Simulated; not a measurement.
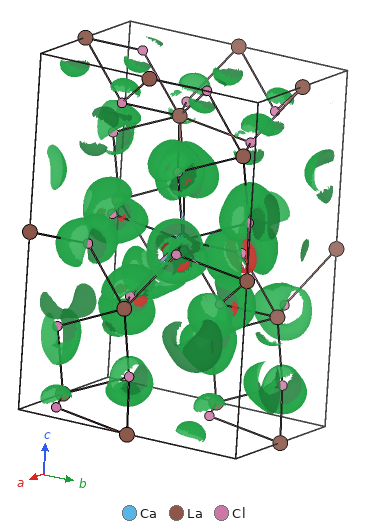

Figure 1: Ca on a lanthanum site in LaCl3 (32-site supercell, charge −1 at the neutral defect's positions). Change of density from the neutral defect, for each electron added, positive where density is gained: green surfaces at +0.003 and red ones at −0.003 1/Å³, in the supercell (defect at the centre) seen slightly off an axis (the regions close to the nuclei are left out). Cores are masked to 1.0 Å (Ca), 1.0 Å (La) and 0.7 Å (Cl).

Host space group P6_3/m; k mesh 2×2×2, Gaussian smearing of 0.05 eV; spin-polarised; the charge is compensated by a uniform background, with no correction for the cell's size. The host cell comes from a database of computed structures, not from a measurement. Periodic copies of the defect are only 8.7 Å apart, so its states may overlap. The defect started at one place with small seeded moments; other sites and spin states weren't tried.

The calculation used DFT PBE, scalar-relativistic, plane waves, PAW.

Core electrons are frozen (PAW), so the fields are smoothed inside the atomic spheres.

### Where does the charge come from or go?

The map is the change of the whole density, so it holds the host's screening as well as the carrier: about 25 % of it stands above the even share that like atoms far from the site hold, and about 50 % lies on the ten atoms within 3.1 Å of the site, out of 32. The largest shares are on two Cl atoms 3.1 Å from the site (10 % together) and four Cl atoms 2.9 Å from the site (20 % together).
Shares are sums over atomic cells sized by the Bader volumes.
Neither charge state keeps a moment in this calculation; in the one with an odd electron count both spins share partly filled bands, which isn't shown to be the ground state.
The neutral cell has no gap at its Fermi level: its highest electrons sit in a partly filled band, so moments needn't be whole; PBE's narrow gaps, its spreading of carriers and the small cell can add to this.

Run times: 2.2 min (charged defect), 16 s (perfect supercell) and 2.7 min (neutral defect), on 4 threads of Arm Neoverse V1, on a shared host.
